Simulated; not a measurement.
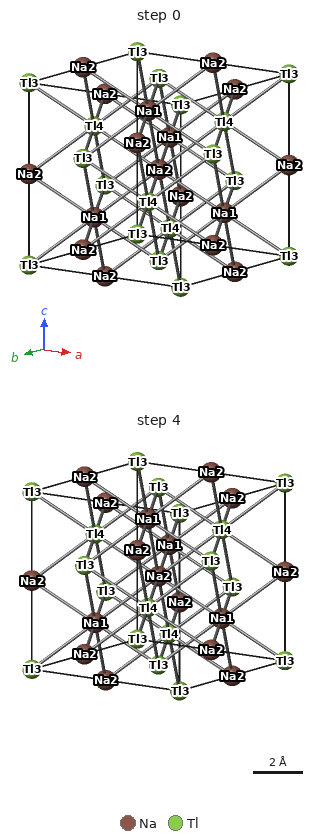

The structure of crystalline NaTl (set up in Fd-3m) before (top) and after (bottom) a relaxation, at one scale.

Style: ball-and-stick. Shown: the conventional cell (4 times the calculation's cell), from a free direction. Lengths and directions refer to the drawn axes.

Case: relaxed again under DFT PBE+D3(BJ), scalar-relativistic, plane waves, PAW.

Computed with DFT PBE+D3(BJ), scalar-relativistic, plane waves, PAW. Set-up: plane-wave cutoff 420 eV; k-point mesh 10 × 10 × 10; occupations gaussian; smearing width 0.1 eV; no spin polarisation; cell and atoms relaxed; force threshold 0.005 eV/Å; at most 50 steps.

> Summarise the run.

Over 3 accepted moves (4 points after the start) the energy falls by 11.2 meV per atom. All forces vanish by symmetry, so only the cell relaxes. The pressure goes from −1.50 to −0.02 GPa. At 1 point the geometry stayed and the basis and grid were re-selected for the new cell (energy shift of 0.4 meV per atom at most each time). No atom moves by more than 0.005 Å relative to the cell. Cell: a = b = c 7.678 → 7.475 Å (−2.6 %). Volume −7.7 %. Some distances before and after: Na1–Tl3 3.325 → 3.237 Å, Na1–Na2 3.325 → 3.237 Å, Tl3–Tl4 3.325 → 3.237 Å. The space group stays Fd-3m (No. 227). Cost: 33 s on 1 thread of Arm Neoverse V2 (shared host), peak memory 0.43 GiB.
